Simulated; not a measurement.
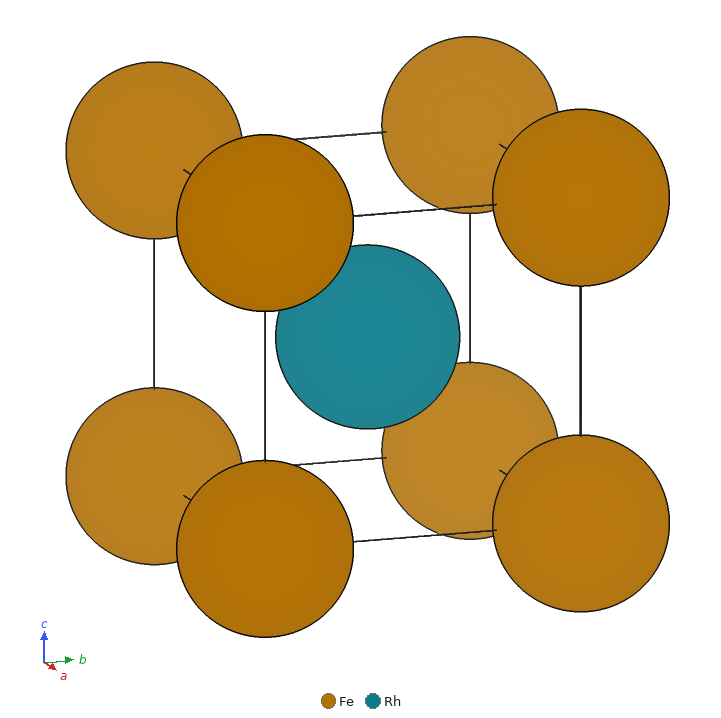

Drawn in the spheres-only manner and seen slightly off an axis. The conventional unit cell is outlined; an atom on or near a face, edge or corner is repeated at each equivalent position.

Cell: a = 2.80 Å, b = 2.80 Å, c = 2.80 Å, α = 90.00°, β = 90.00°, γ = 90.00°.

Q: Which compound is drawn?

A: FeRh. The cell holds 1 Fe, 1 Rh, counting shared atoms by their share.

Q: State the space group and its number.

A: Pm-3m (No. 221), with Fe on 1a and Rh on 1b.

Q: Name the structure type.

A: Caesium chloride (CsCl, B2) type.

The structure was taken from a structure listed in the Materials Project. It was relaxed with the program, DFT PBEsol, scalar-relativistic, plane waves, PAW under a constraint or pressure on the cell, so some stress remains.

At this level of theory the cell isn't at rest (compressed, at 50 GPa), so its distances can differ from those at equilibrium, the more so the softer the solid.

The run behind this (2 atoms in its input) needed 14 s of wall time on one thread (processor not recorded). The program was a development build.
